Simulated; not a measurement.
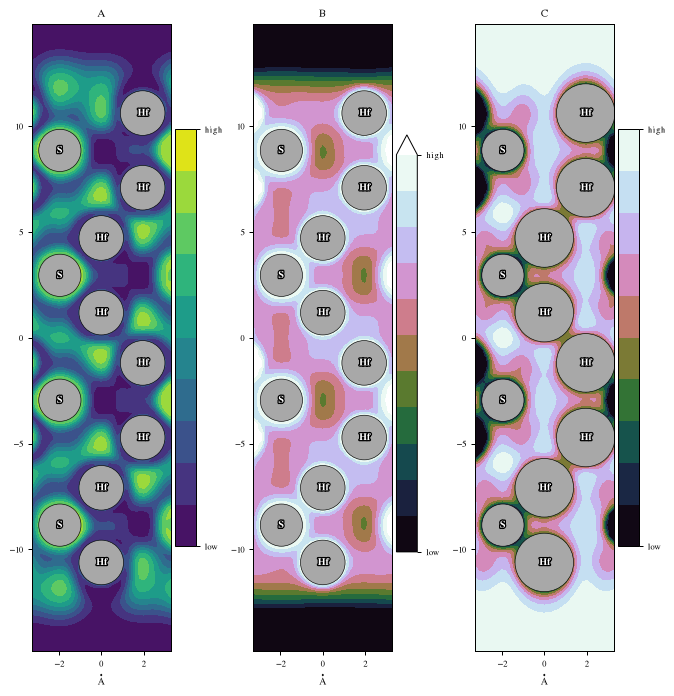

Hf2S (slab): 3 fields on the (110) plane of the calculation cell, a cut from vacuum to vacuum, with unlabelled colour scales. Grey discs cover the atomic cores.

Not relaxed (largest force component 0.3 eV/Å).

Computed with DFT PBE, scalar-relativistic, plane waves, PAW.

The panels show electron localisation function, electrostatic potential energy of an electron and valence pseudo-density in some order. Assign them.

Answer. Panel A: electron localisation function. Panel B: valence pseudo-density. Panel C: electrostatic potential energy of an electron (low next to the atoms, rising into the space between them). From the grid: Hf–S (2.63 Å): ρ is about 0.35 e/Å³ halfway; the ELF peaks at about 0.85 in the valence shell of S, 0.8 Å from its nucleus, and is about 0.30 at the midpoint; no shared electron pair shows on this line. Hf–Hf (3.08 Å): ρ at the midpoint is about 0.21 e/Å³; the ELF is about 0.25 at the midpoint: no shared electron pair shows on this line.

Cost: the PBE single point behind this (12 atoms in its input) took 4.3 min of wall time on one thread of AMD EPYC 7R43 (Zen 3), with a peak memory of 1.1 GiB. The host was shared, so the time is rough. The program was a development build.
